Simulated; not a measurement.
Consider SiGe.

```
CELL_PARAMETERS angstrom
5.54467 0.00000 0.00000
0.00000 0.00000 -5.54467
0.00000 5.54467 0.00000
ATOMIC_POSITIONS crystal
Si 0.50000 0.50000 0.00000
Si 0.00000 0.50000 0.50000
Si 0.00000 0.00000 0.00000
Si 0.50000 0.00000 0.50000
Ge 0.75000 0.75000 0.25000
Ge 0.25000 0.75000 0.75000
Ge 0.25000 0.25000 0.25000
Ge 0.75000 0.25000 0.75000
```

Space group F-43m; a cell that goes back to a database of computed crystals (as listed there, or changed since), not necessarily the ambient phase; started from the database structure prototype, which need not be the ambient phase.

All numbers below come from an electronic-structure code, DFT, HSE06 with spin-orbit coupling, plane waves, PAW.

Q: What will maps of the valence pseudo-density and electron localisation function show?

A: Si–Ge (2.40 Å): the density is about 0.56 e/Å³ at the midpoint; the ELF peaks at about 0.95 between the atoms, as expected for a covalent bond.

Q: Metal or insulator at this level of theory?

A: It is gapped, with a Kohn–Sham gap of 1.1 eV at the computed k-points, an upper bound to the gap of this method.

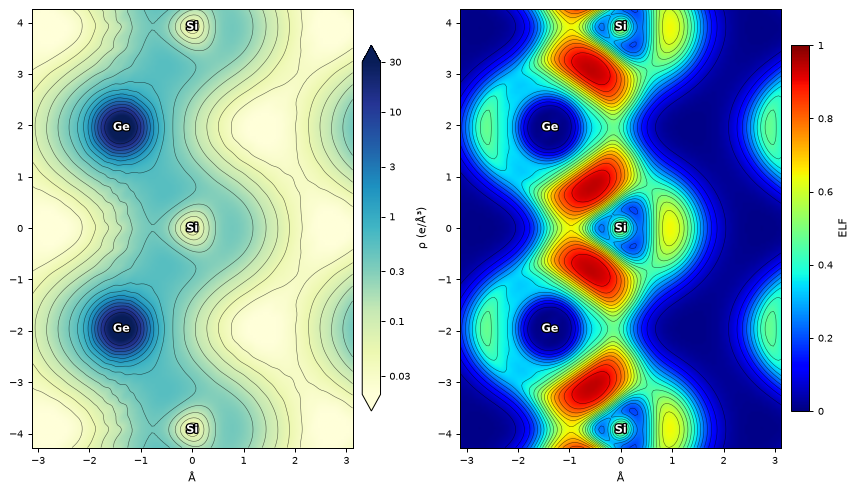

Computed valence pseudo-density and electron localisation function on the (110) plane of the conventional cell, in this order. 

Core electrons are frozen (PAW), and the valence fields are smoothed inside the atomic spheres.

The run behind this (2 atoms in its input) took 2.4 min on 2 threads of Arm Neoverse N1, with a peak memory of 1 GiB. Launch command: `dft run input.yaml --threads 2 --pin off --max-ram 2211MiB --backend cpu --events-out ev --progress --plain --runs-dir out`. The host was shared with other jobs. The program was a development build.
